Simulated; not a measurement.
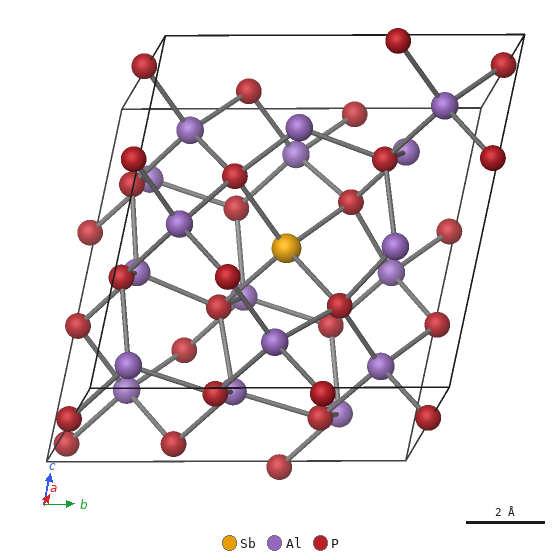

The figure gives a ball-and-stick picture of the atoms, viewed from a general direction. The frame is the supercell; atoms at its boundary are shown with their periodic copies. The host is AlP, in a cell of 36 sites, and the cell is neutral.

How does this supercell depart from the perfect host?

Answer. Antimony on an aluminium site (a substitutional impurity). It is bonded to four P in a tetrahedral arrangement at about 2.6 Å.

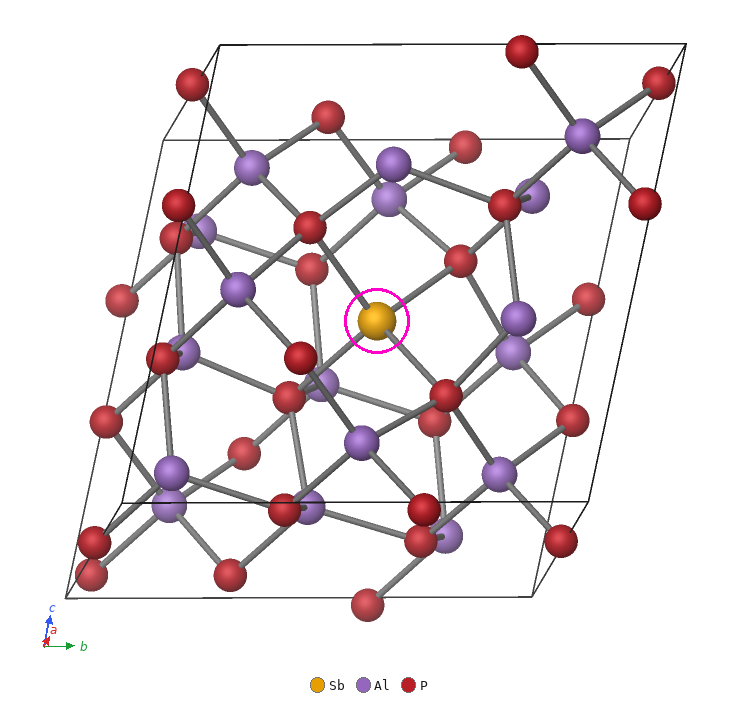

The same cell with a ring at the defect's site.

The atoms were relaxed in the host's cell with the program, DFT PBE, scalar-relativistic, plane waves, PAW.

Run time: the PBE relaxation behind this took 70 s (wall time) on 4 threads of Intel Xeon Platinum 8488C (Sapphire Rapids). Shared machine; development build.
